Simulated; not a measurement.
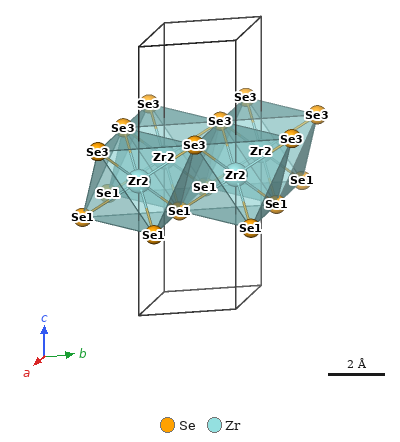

**Figure 1.** The input geometry of run 1 (polyhedral view of the cell of the calculation, with the vacuum cut short, seen slightly off an axis; polyhedra are completed across the faces of the cell; atoms are numbered from 1 in the order of the input). An atom can appear more than once, as a periodic image.

## ZrSe$_{2}$: a failed or faulty run and its cure

System: ZrSe$_{2}$ (slab, 3 atoms in the cell).
Method of run 1: DFT, PBE, dispersion d3bj, plane waves, PAW, PAW set soft_1.

The structure derives from an entry of the Crystallography Open Database. Text and figures count atoms from 1; the logs count them from 0 in places.

The input, run 1:
```yaml
crystal:
  lattice:
    - [3.604, 0.0, 0.0]
    - [-1.802, 3.1211555552, 0.0]
    - [0.0, 0.0, 32.3926861779]
  atoms:
    - { symbol: Xx, position: [0.6666666667, 0.3333333333, 0.4546348212] }
    - { symbol: Zr, position: [0.0, 0.0, 0.5] }
    - { symbol: Se, position: [0.3333333333, 0.6666666667, 0.5453651788] }
  periodic: [true, true, false]
basis:
  ecutwfc: 420
kpoints:
  mp_grid: { grid: [12, 12, 1] }
hamiltonian:
  xc: pbe
  pseudopotentials: { kind: paw, paw: { folder: soft_1 } }
  dispersion: d3bj
scf:
  occupations: { method: gaussian, width: 0.02 }
  max_iter: 50
output:
  forces: true
  eigenvalues: true
  stress: true
```

Command:
```bash
dft run input.yaml --threads 1 --pin off --max-ram 3072MiB --backend cpu --events-out ev --progress --plain --runs-dir out
```

Hardware: 1 thread of Arm Neoverse V2, 24 GiB of memory available, shared host.

Output (run 1):
```
Error: YAML parse error: error: line 7 column 17: `Xx` is not an element symbol (H … Og, case-exact)
 --> <input>:7:17
  |
5 |     - [0.0, 0.0, 32.3926861779]
6 |   atoms:
7 |     - { symbol: Xx, position: [0.6666666667, 0.3333333333, 0.4546348212] }
  |                 ^ `Xx` is not an element symbol (H … Og, case-exact)
8 |     - { symbol: Zr, position: [0.0, 0.0, 0.5] }
9 |     - { symbol: Se, position: [0.3333333333, 0.6666666667, 0.5453651788] }
  |
```

> Diagnose this run and give a change of the input that cures it.

This input holds a deliberate fault: an unknown element (`crystal.atoms[0].symbol`). The program refused the input: “YAML parse error: error: line 7 column 17: `Xx` is not an element symbol (H … Og, case-exact) --> <input>:7:17 | 5 | - [0.0, 0.0, 32.3926861779] 6 | atoms: 7 | - { symbol: Xx, position: [0.6666666667, 0.3333333333, 0.4546348212] } | ^ `Xx` is not an element symbol (H … Og, case-exact) 8 | - { symbol: Zr, position: …”

A run of the same system that converges differs from this input as follows (lines with − go, lines with + come):
```diff
-    - { symbol: Xx, position: [0.6666666667, 0.3333333333, 0.4546348212] }
+    - { symbol: Se, position: [0.6666666667, 0.3333333333, 0.4546348212] }
-  max_iter: 50
```

Output, shortened to warnings, some set-up lines, iterations and results (run 2):
```
Basis set: ecut = 420 eV, 7021 PW (Γ), exchange–correlation on 50×50×450 points (8 copies of the dense FFT grid, shifted against one another)
Symmetry: 12 space group operations
k-points: 19 of 144
Initial density: superposition of atomic densities (neutral atoms: chi_scale 0, normalization atom)
[...]
SCF iter   1: F=—  HF=-15126.879779 eV  |F-HF|=—  |Δ(HF+E_count)|=         —  Δρ=1.66e-2  dr2=1.74e0  ethr=3.10e-3  ⟨swp⟩=15.1  Hψ=3560  notcnv=0
SCF iter   2: F=—  HF=-15126.374440 eV  |F-HF|=—  |Δ(HF+E_count)|=   5.05e-1  Δρ=6.91e-3  dr2=1.33e-1  ethr=3.10e-3  ⟨swp⟩=3.3  Hψ=1064  notcnv=0  defer=19
SCF iter   3: F=—  HF=-15126.360683 eV  |F-HF|=—  |Δ(HF+E_count)|=   1.38e-2  Δρ=2.70e-3  dr2=3.13e-2  ethr=3.01e-4  ⟨swp⟩=3.5  Hψ=1024  notcnv=0  defer=19
SCF iter   4: F=—  HF=-15126.363598 eV  |F-HF|=—  |Δ(HF+E_count)|=   2.92e-3  Δρ=1.42e-3  dr2=2.22e-2  ethr=7.12e-5  ⟨swp⟩=4.9  Hψ=1157  notcnv=0  defer=19
SCF iter   5: F=—  HF=-15126.359877 eV  |F-HF|=—  |Δ(HF+E_count)|=   3.72e-3  Δρ=2.92e-4  dr2=1.63e-4  ethr=5.04e-5  ⟨swp⟩=3.6  Hψ=873  notcnv=0  defer=19
SCF iter   6: F=—  HF=-15126.359931 eV  |F-HF|=—  |Δ(HF+E_count)|=   5.34e-5  Δρ=6.60e-5  dr2=1.28e-5  ethr=3.70e-7  ⟨swp⟩=3.7  Hψ=1109  notcnv=0  defer=19
SCF iter   7: F=—  HF=-15126.359918 eV  |F-HF|=—  |Δ(HF+E_count)|=   1.27e-5  Δρ=1.88e-5  dr2=6.16e-7  ethr=2.91e-8  ⟨swp⟩=2.9  Hψ=994  notcnv=0  defer=19
SCF iter   8: F=-15126.359918 eV  HF=-15126.359918 eV  |F-HF|=1.04e-8  |Δ(HF+E_count)|=   3.77e-7  Δρ=2.08e-6  dr2=1.87e-8  ethr=2.27e-10  ⟨swp⟩=19.9  Hψ=3576  notcnv=0
SCF 1 converged in 8 iterations: F = -15126.359918 eV  dr2 = 1.87e-8
SCF converged after 8 iterations
Free energy (F): -15126.359918 eV
Harris-Foulkes:  -15126.359918 eV  (|F-HF|=1.04e-8)
Internal energy: -15126.359918 eV  (E = F + TS)
E sigma→0 (E₀):  -15126.359918 eV
Fermi energy:    -5.095755 eV
--- Per-component energies (eV) ---
  E_band       = -1519.987977
  E_kinetic    = 548.409810
  E_local      = -107809.074924  (includes V_loc(G=0)·N_el)
  E_nonlocal   = -636.341212
  E_hartree    = 53607.778763
  E_xc         = -329.922367
  E_vxc        = -370.098265  (∫ρ·V_xc dr)
  E_paw        = -7222.922558  (= ΣΔE_a)
  E_vpaw       = -468.422204  (= ΣTr[D̂ρ^β])
  E_aug_tail   = -0.000781  (compensation charges beyond the density's cutoff)
  E_ewald      = 46716.627285
  E_disp       = -0.913935  (pairwise vdW)
  E_smearing   = -0.000000  (= −TS)
  E_closure    = -0.000000  (closes the sum)
  Σ components = -15126.359918   (vs F -15126.359918, Δ=0.00e0)
--- Forces (eV/Å), atoms counted from 1 ---
  atom   1  Se    -0.00000000     0.00000000    -2.43893885
  atom   2  Zr     0.00000000     0.00000000     0.00000000
  atom   3  Se     0.00000000    -0.00000000     2.43893885
  max |Σ_I F_I| component: 2.31e-18 eV/Å
--- 2D stress c σ (N/m, compression-positive) ---
       10.148421       0.000000       0.000000
        0.000000      10.148421       0.000000
        0.000000       0.000000       0.000000
  P = ½ c Tr σ = 10.1484 N/m
```

The two runs side by side:

| quantity | run 1 | run 2 |
| --- | --- | --- |
| outcome | refused | converged |
| free energy per atom (eV) | – | −5042.1200 |
| gap on the mesh (eV) | – | 0.36 |
| work function (eV) | – | 5.10 |
| largest force (eV/Å) | – | 2.439 |
| SCF iterations | – | 8 |
| irreducible k-points | – | 19 |
| plane waves at Γ | – | 7021 |
